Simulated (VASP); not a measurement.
# A series of single points on MnBr$_{2}$

System: MnBr$_{2}$ (3 atoms in the cell).
Method: Kohn-Sham DFT of a periodic cell, PBEsol, VASP PAW PBE potentials, recommended, spin-polarised (VASP 6.6.1).

The 7 runs differ only in the geometry, by an even scaling of the cell at fixed fractional positions. The structure derives from an entry of the Crystallography Open Database.

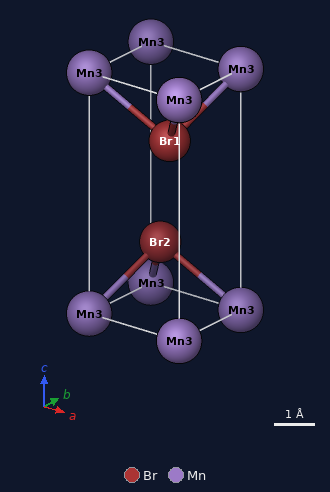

Figure 1. The structure of run 4 (ball-and-stick view of the cell of the calculation, seen slightly off an axis; atoms are numbered from 1 in the order of the input). An atom can appear more than once, as a periodic image.

### INCAR of run 4
```
PREC     = Accurate       # precision mode
ENCUT    = 520            # plane-wave cutoff, eV
EDIFF    = 1E-7           # SCF threshold, eV
ISMEAR   = -1             # smearing method
SIGMA    = 0.05           # smearing width, eV
LREAL    = False          # projectors in reciprocal space
LASPH    = True           # aspherical terms in the spheres
NELM     = 100            # most SCF steps
ALGO     = Normal         # electronic algorithm
ISIF     = 2              # what is computed and relaxed
LWAVE    = False          # write WAVECAR
LCHARG   = False          # write CHGCAR
ISPIN    = 2              # spin polarisation
MAGMOM   = 0 0 4          # initial moments
LORBIT   = 11             # projections on sites
LMAXMIX  = 4              # l up to which the mixer works
GGA      = PS             # functional
NBANDS   = 24             # bands
```

### KPOINTS of run 4
```
Automatic mesh
0
Gamma
  8 8 5
```

### POSCAR of run 4
```
MnBr2
1.0
    3.8200000000      0.0000000000      0.0000000000
   -1.9100000000      3.3082170425      0.0000000000
    0.0000000000      0.0000000000      6.1900000000
Br Mn
2 1
Direct
    0.6666666667      0.3333333333      0.7500000000
    0.3333333333      0.6666666667      0.2500000000
    0.0000000000      0.0000000000      0.0000000000
```

Command:
```bash
cat potpaw_PBE.64/Br/POTCAR potpaw_PBE.64/Mn_pv/POTCAR > POTCAR
mpirun -np 1 vasp_std > vasp.out
```

Run 2 differs from it as follows:
```diff
-    3.8200000000      0.0000000000      0.0000000000
-   -1.9100000000      3.3082170425      0.0000000000
-    0.0000000000      0.0000000000      6.1900000000
+    3.7683720496      0.0000000000      0.0000000000
+   -1.8841860248      3.2635059259      0.0000000000
+    0.0000000000      0.0000000000      6.1063410960
```

### Results, with one run withheld

```csv
run,volume per atom (Å³),"free energy per atom, from the lowest run given (meV)",pressure (GPa),gap on the mesh (eV)
1,24.511,3.31,1.57,1.11
2,25.032,?,?,?
3,25.554,0.00,−0.50,1.28
4,26.075,3.03,−1.37,1.35
5,26.597,8.72,−2.14,1.43
6,27.118,16.79,−2.83,1.49
7,27.640,26.98,−3.45,1.56
```

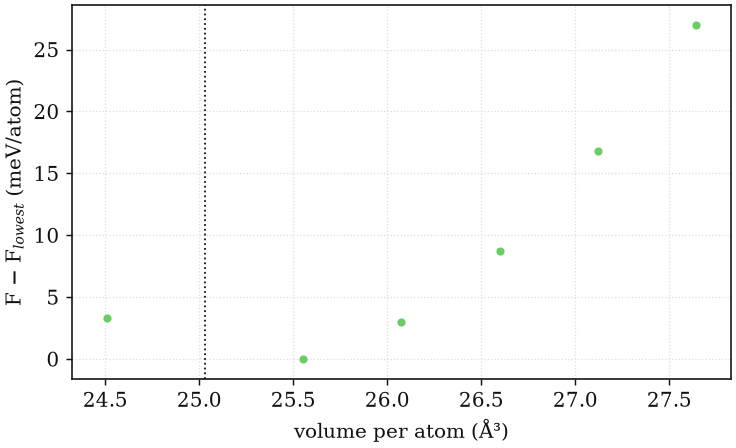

Figure 2. Free energy per atom of the runs given; the dotted line marks run 2.

Fit the runs given and predict run 2.

A cubic polynomial in V^(−2/3) (the Birch–Murnaghan form), fitted to the 6 runs given, misses them by at most 0.01 meV per atom. With x = V^(−2/3) − 0.11332 Å⁻², it reads F = 4.2987 − 3401.7 x + 6.0949e+05 x² + 1.7555e+06 x³ (meV per atom). At run 2 it gives −0.03 meV per atom, and the run itself gives −0.03. The slope of the fit gives a pressure −dF/dV of 0.49 GPa there, and the run prints 0.47 GPa. The fit has its minimum at 25.286 Å³ per atom, where V d²F/dV² gives 47.4 GPa. Cell shape and fractional positions are held, so this is the stiffness under even scaling; the relaxed bulk modulus wasn't computed and can be far lower in a crystal of layers, chains or molecules like this one. The gap on the mesh goes, without turning, from 1.11 eV in run 1 to 1.56 eV in run 7; run 2 has 1.19 eV. These are gaps of this functional on this mesh, which can miss the band edges; they aren't the measured gap.

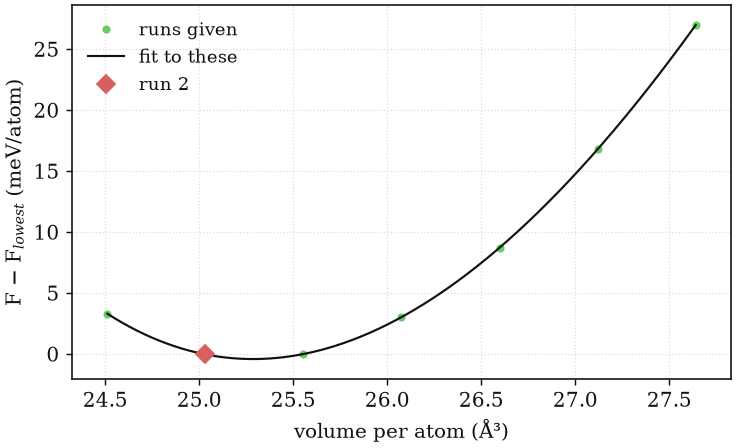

Figure 3. The fit and the withheld run.

### OSZICAR and lines of OUTCAR (run 2)
```
N       E                     dE             d eps       ncg     rms          rms(c)
DAV:   1     0.207961203480E+03    0.20796E+03   -0.13821E+04  4184   0.105E+03
DAV:   2    -0.154837606297E+01   -0.20951E+03   -0.19751E+03  4216   0.277E+02
DAV:   3    -0.159767679576E+02   -0.14428E+02   -0.14307E+02  4880   0.764E+01
DAV:   4    -0.161555680922E+02   -0.17880E+00   -0.17876E+00  4144   0.923E+00
DAV:   5    -0.161575926496E+02   -0.20246E-02   -0.20245E-02  4928   0.105E+00    0.118E+01
DAV:   6    -0.154720189683E+02    0.68557E+00   -0.49263E+00  4392   0.229E+01    0.103E+01
DAV:   7    -0.154991235477E+02   -0.27105E-01   -0.44351E-01  4208   0.664E+00    0.576E+00
DAV:   8    -0.154957872753E+02    0.33363E-02   -0.39239E-02  4680   0.186E+00    0.288E+00
DAV:   9    -0.154920270507E+02    0.37602E-02   -0.10386E-02  4264   0.103E+00    0.395E-01
DAV:  10    -0.154926904426E+02   -0.66339E-03   -0.19418E-03  4488   0.282E-01    0.143E-01
DAV:  11    -0.154927334115E+02   -0.42969E-04   -0.11521E-04  4392   0.919E-02    0.806E-02
DAV:  12    -0.154927410382E+02   -0.76267E-05   -0.11260E-04  4368   0.616E-02    0.333E-02
DAV:  13    -0.154927433463E+02   -0.23081E-05   -0.11554E-05  4424   0.235E-02    0.136E-02
DAV:  14    -0.154927431006E+02    0.24575E-06   -0.26695E-06  4544   0.893E-03    0.690E-03
DAV:  15    -0.154927435605E+02   -0.45996E-06   -0.74530E-07  4136   0.486E-03    0.185E-03
DAV:  16    -0.154927435240E+02    0.36517E-07   -0.90341E-08  3272   0.188E-03
   1 F= -.15492744E+02 E0= -.15492743E+02  d E =-.491525E-06  mag=     5.0000
[... from OUTCAR:]
  free energy    TOTEN  =       -15.49274352 eV
  energy without entropy =      -15.49274303  energy(sigma->0) =      -15.49274328
 E-fermi :   3.2291     XC(G=0):  -9.3319     alpha+bet : -8.3275
  free  energy   TOTEN  =       -15.4927435240 eV
  energy  without entropy=      -15.4927430325  energy(sigma->0) =      -15.49274328
```

Wall-clock times with 3 atoms in the input: PBEsol single point, 75 s; PBEsol equation of state (6 runs), 75 to 98 s each. They ran on one MPI rank of Intel Xeon 6975P-C (Granite Rapids). Each time covers all that its run computed. The hosts were shared, so the times are rough.
